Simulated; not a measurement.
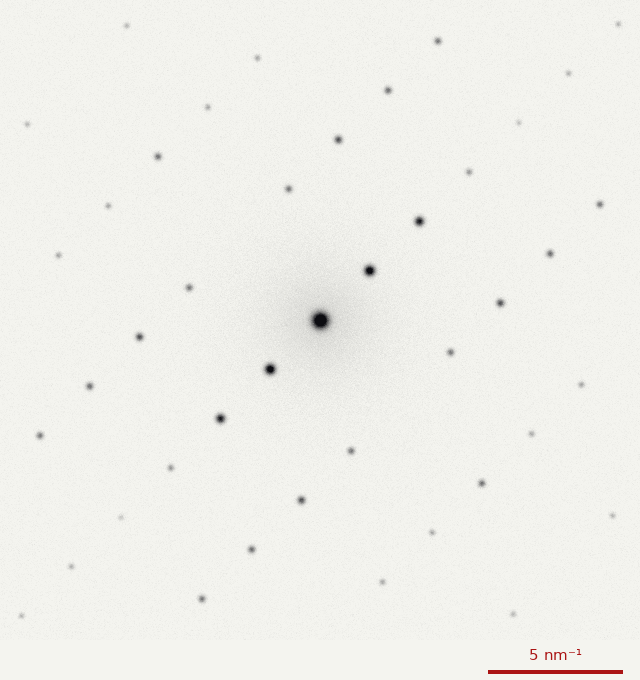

Computed electron diffraction pattern, 80 kV, single scattering only, B = 0.5 Å².

It belongs to WO3, space group P4/nmm (No. 129), a = 5.177 Å, c = 3.802 Å. Structure: the end point of a relaxation (final pressure about 20 GPa) with DFT, PAW plane waves, r2scan.

> Determine the zone axis from the geometry of the pattern.

The spots form a rectangular net whose two shortest vectors correspond to d = 3.80 Å and 2.32 Å, 90.0° apart. They index as 0 0 1 and 1 -2 0 (itself extinct), so the zone axis is [210] (or an equivalent direction of <210>).

> Which reflections of this zone are missing, and why?

A glide plane extinguishes reflections such as 1 -2 0, 3 -6 0. In a thicker crystal double diffraction can put intensity into those places emptied by glide planes or screw axes that lie on the net of the visible spots, but never into those emptied by centring.

Cost: the run behind this (8 atoms in its input) took 2.8 min of wall time on 2 threads of Arm Neoverse V1. Launch command: `dft run input.yaml --threads 2 --pin off --max-ram 3584MiB --backend cpu --events-out ev --progress --plain --runs-dir out`. The host was shared, and the program was a development build.
